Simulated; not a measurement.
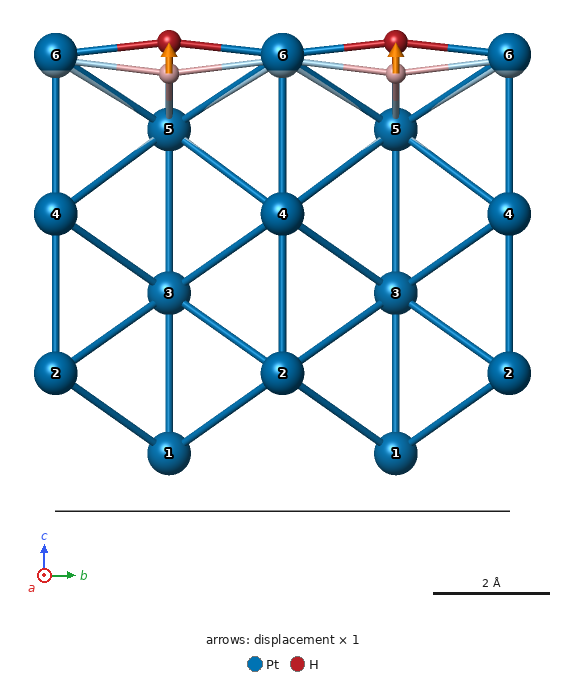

This is a constrained relaxation of a slab of composition HPt$_{6}$ (cut from the Fm-3m phase). The starting structure is drawn faded, the final one solid; orange arrows show the displacements, at their true length.

Style: ball-and-stick. Shown: the 3 × 2 repeat of the cell, outlined in the plane, without the vacuum, along the a axis.

Case: H put at a bridge Pt-Pt site. The slab is the (1 1 0) face of Pt with H on it. 3 atoms are held fixed.

Method: DFT PBEsol, scalar-relativistic, plane waves, PAW.

Input file:
```yaml
crystal:
  lattice:
    - [2.7704872841, 0.0, 0.0]
    - [0.0, 3.9180606916, 0.0]
    - [0.0, 0.0, 25.9262182103]
  atoms:
    - { symbol: Pt, position: [0.5, 0.5, 0.3278534467] }
    - { symbol: Pt, position: [0.0, 0.0, 0.3812836705] }
    - { symbol: Pt, position: [0.5, 0.5, 0.4347138944] }
    - { symbol: Pt, position: [0.0, 0.0, 0.4870824476] }
    - { symbol: Pt, position: [0.5, 0.5, 0.5445585036] }
    - { symbol: Pt, position: [0.0, 0.0, 0.5903142668] }
    - { symbol: H, position: [0.0, 0.5, 0.5810572283] }
basis:
  ecutwfc: 420
kpoints:
  mp_grid: { grid: [10, 7, 1] }
hamiltonian:
  xc: pbesol
scf:
  occupations: { method: gaussian, width: 0.1 }
output:
  forces: true
  eigenvalues: true
  write_density: true
  write_potential: true
  elf: true
  volumetric_format: npy
relax:
  adjacent_minimum: "off"
  f_tol: 0.03
  max_steps: 70
  constraints: [{ sites: [0, 1, 2] }]
efield:
  axis: 3
  dipole_correction: true
  ramp_width: 0.04
```

Launched with:
```bash
dft run input.yaml --threads 2 --pin off --max-ram 5120MiB --backend cpu --events-out ev --progress --plain --runs-dir out
```

**Which element moves most?**

Hydrogen: up to 0.54 Å, against 0.09 Å for platinum.

**What happened in the run?**

Over 4 accepted moves (5 points after the start) the energy falls by 0.439 eV per cell of the calculation. The largest force component left free by the constraints goes from 1.9 to 0.015 eV/Å. 1 step only repeated the SCF at the same geometry. H7 moves most: 0.54 Å along the normal (+c). Largest moves by element: H 0.54 Å, Pt 0.09 Å. The lattice vectors keep their values. Some distances before and after: Pt5–H7 1.678 → 2.048 Å, Pt4–Pt6 2.676 → 2.752 Å, Pt5–Pt6 2.677 → 2.726 Å, Pt3–Pt5 2.848 → 2.827 Å. Among the angles between lasting bonds that change: Pt5–H7–Pt5 111.3° → 85.1°, Pt5–H7–Pt6 93.9° → 85.4°. Cost: 3.1 min on 2 threads of Arm Neoverse V2, with other jobs on the host, peak memory 0.69 GiB.

Limits of the set-up: the periodic images lie only 2.8 Å apart, so the values are limited by the cell's size.
